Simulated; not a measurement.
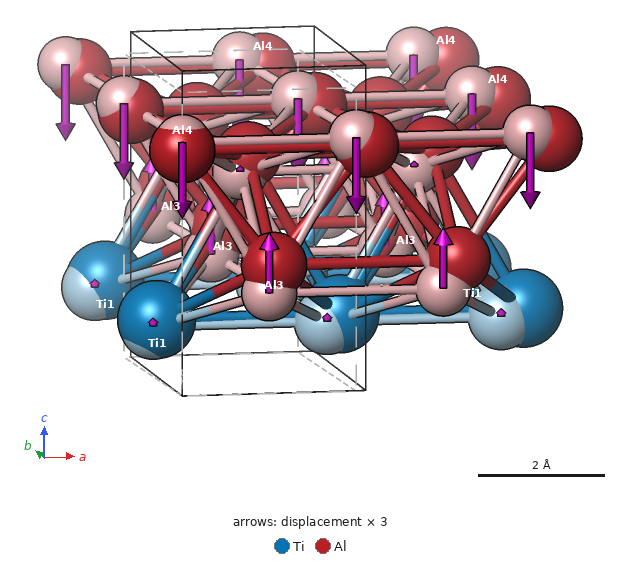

A symmetric starting cell of TiAl$_{3}$, drawn pale, and a changed version of it, drawn solid. The purple arrows show how the atoms are displaced (without the part that the change of the cell carries along), magnified 3 times. Besides, the cell is strained by +7.1 % along c, +6.9 % roughly along [3 1 0], −0.4 % along [1 −2 0] (volume +14.0 %). Style: ball-and-stick. Shown: the cell of the calculation, repeated 2 × 2 × 1 with one cell outlined, slightly off an axis.

Theory: DFT PBE, scalar-relativistic, plane waves, PAW. Settings: plane-wave cutoff 420 eV; k-point mesh 14 × 10 × 10; occupations gaussian; smearing width 0.1 eV; no spin polarisation.

Question: How are the atoms displaced, and what does the calculation give?

Answer: Atoms are displaced by up to 0.42 Å (root mean square over those that move 0.27 Å) relative to the cell: Ti 0.05 Å along +c. No relaxation follows. The starting cell wasn't computed here and needn't be at equilibrium, so the pressure needn't be due to the change alone. The pressure is −4.1 GPa (not all of it need come from the change, since the unchanged cell can be under pressure at this level too). The principal stresses (compression positive) are −8.7 GPa along [2 3 0] and −1.8 GPa across it. The largest force is 3.3 eV/Å, on an Al atom. The forces point straight back along the displacements (cosine −0.98). Near-neighbour distances before and after: Al–Al 2.811 → 3.668 Å, Al–Al 2.859 → 2.425 to 2.886 Å, Al–Ti 2.848 → 2.964 to 3.218 Å, Al–Ti 2.826 → 3.029 Å. The space group (tolerance 0.01 Å) goes from Pmm2 (No. 25) to P2 (No. 3).

Cost: the PBE single point behind this (4 atoms in its input) took 40 s (wall time) on one thread (processor not recorded). The command was `dft run input.yaml --threads 1 --pin off --max-ram 1331MiB --backend cpu --events-out ev --progress --plain --runs-dir out`. The program was a development build.
